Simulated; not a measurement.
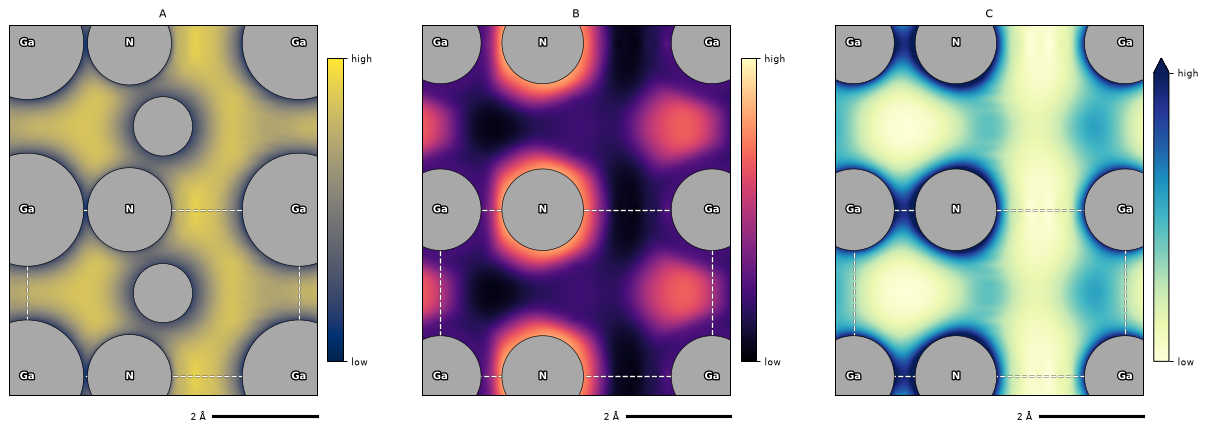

GaN: 3 fields on the (11̄0) plane of the conventional cell, with unlabelled colour scales. Grey discs cover the atomic cores.

Space group P6₃mc; a cell that goes back to a database of computed crystals (as listed there, or changed since), not necessarily the ambient phase.

The calculation used an electronic-structure code, DFT PBE, scalar-relativistic, plane waves, PAW.

### The panels show electron localisation function, electrostatic potential energy of an electron and valence pseudo-density in some order. Assign them.

Panel A: electrostatic potential energy of an electron (low next to the atoms, rising into the space between them). Panel B: electron localisation function. Panel C: valence pseudo-density.

Cost: a run of the PBE cell relaxation behind this (4 atoms in its input) took 63 s of wall time on one thread of Arm Neoverse V1, with a peak memory of 0.38 GiB. The host was shared, and the program was a development build.
